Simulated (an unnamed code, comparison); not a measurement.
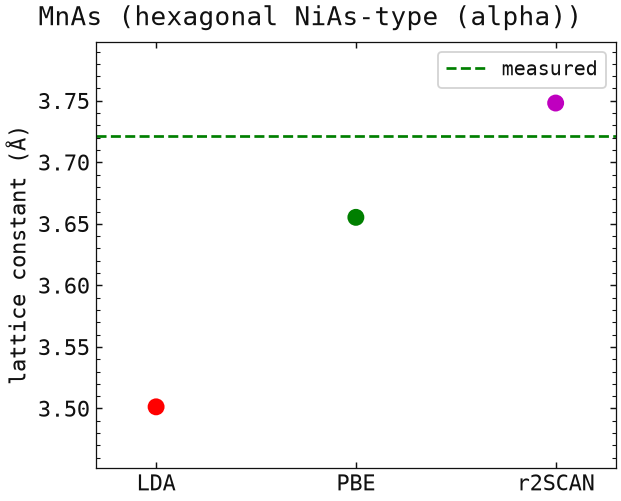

The picture above shows the lattice constant a (P6_3/mmc, standard setting) by several levels of theory beside the measured value for MnAs (hexagonal NiAs-type (alpha)), space group P6_3/mmc (No. 194).

Calculation (unnamed code): density functional and related methods for the ideal system with static nuclei, beside a published experiment.

measurement temperature 298 K.

The measurement: synchrotron powder XRD, Rietveld; phase-pure powder from solid-state synthesis.

Settings: LDA: 420 eV, k mesh 14×14×8, own relaxed cell; PBE: 420 eV, k mesh 12×12×8, own relaxed cell; r2SCAN: 500 eV, k mesh 12×12×8, own relaxed cell.

> What is the measured value?

The measured value is 3.72132 ± 0.00003 Å.

> Which level comes nearest, and how far is each from the measurement?

Nearest: r2SCAN. From nearest to farthest: r2SCAN 3.748 (+0.7 %); PBE 3.655 (−1.8 %); LDA 3.501 (−5.9 %) (values in Å).

Caveats: about the measurement: room-temperature average structure; PDF shows local orthorhombic distortion; about the measurement and the calculation: same hexagonal axis of the same phase; measured at 298 K, computed for static nuclei; runs made as convergence tests (coarser mesh, lower cutoff, thinner slab) are left out here.

Notes kept with the whole set of runs made for this paper; some concern runs or levels that aren't shown here:
- the LDA run may lie on a higher electronic state than the lowest, so its differences and fits are less sure
- Several LDA runs start on purpose from the saved state of the run before and warn of a different spin seed; their moments stay within 0.005 μB of the ground state's.
- Several PBE (300 eV and coarse mesh) runs start on purpose from the saved state of the run before and warn of a different spin seed; their moments stay within 0.005 μB of the ground state's.
- Several PBE runs start on purpose from the saved state of the run before and warn of a different spin seed; their moments stay within 0.005 μB of the ground state's.
- The LDA cell ends -18 % in volume from the measured start cell: the structure or the electronic state has changed character, and values at this cell are not those of the measured phase.
- The PBE (300 eV and coarse mesh) energy-volume fit is poor and is not used.
- The PBE energy-volume fit is poor and is not used.
- The PBE without spin polarisation cell ends -17 % in volume from the measured start cell: the structure or the electronic state has changed character, and values at this cell are not those of the measured phase.
- The PBE without spin polarisation relaxation changes the shape of the cell by up to 6 % along one direction and so leaves the measured structure; properties taken at that cell are left out.
- The r2SCAN energy-volume fit is poor and is not used.
- Under LDA the reported kind of order, in which the properties are taken, lies 1.6 meV/atom above the lowest one computed (antiferromagnetic, propagation vector (0, 0, 1/2) of the conventional cell).

The computed values:

| source | lattice constant (Å) |
| --- | --- |
| LDA | 3.501 |
| PBE | 3.655 |
| r2SCAN | 3.748 |
| measured | 3.721 |

Time and hardware: 4 of the runs behind this (unnamed code; inputs of 4 atoms) took 25 s to 3.3 min of wall time each, on 1 to 4 threads of various Arm Neoverse and Intel Xeon processors. For example: r2SCAN fixed-volume relaxation, 25 s on 4 threads; LDA cell relaxation, 77 s on 2 threads; PBE cell relaxation, 3.3 min on 2 threads. Launch command of the longest: `dft run input.yaml --threads 2 --pin off --max-ram 5120MiB --backend cpu --events-out ev --progress --plain --runs-dir out`. The times give a sense of scale, and aren't a controlled comparison. The hosts were shared, and the unnamed code was a development build.
